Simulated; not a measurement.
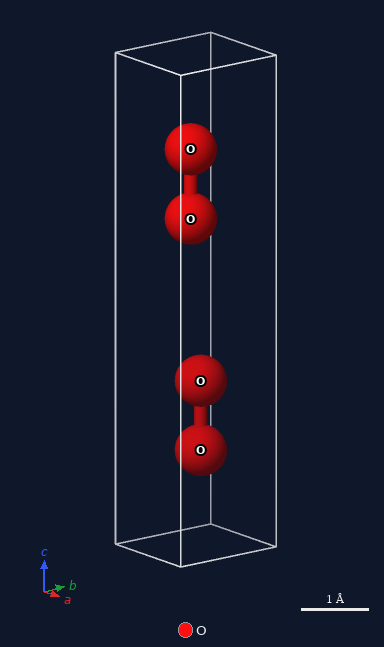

The figure gives a ball-and-stick picture of the atoms, viewed slightly off an axis. The frame is the conventional unit cell; atoms at its boundary are shown with their periodic copies. Finite groups of bonded atoms are drawn whole.

Lattice: a = 2.421 Å, b = 2.421 Å, c = 7.455 Å, α = 90.00°, β = 90.00°, γ = 120.00°.

Counted as bonded: O–O up to 1.53 Å (cut-off distances).

Q: What is the number of atoms per cell?

A: 4 (oxygen), counting shared atoms by their share.

Q: Which of the 230 space groups is it?

A: P6_3/mmc (No. 194), with O on 4f.

Q: What surrounds each O atom?

A: One O at about 1.0 Å.

The starting point was a structure listed in the Materials Project. The cell was then strained or its atoms displaced on purpose. It went into a calculation with the program.

At this level of theory the cell isn't at rest (compressed, at 68 GPa and force components up to 21.1 eV/Å), so its distances can differ from those at equilibrium, the more so the softer the solid.

Time and hardware: the PBE single point behind this (4 atoms in its input) needed 14 s of wall time on one thread (processor not recorded). Launch command: `dft run input.yaml --threads 1 --pin off --max-ram 1331MiB --backend cpu --events-out ev --progress --plain --runs-dir out`. The program was a development build.
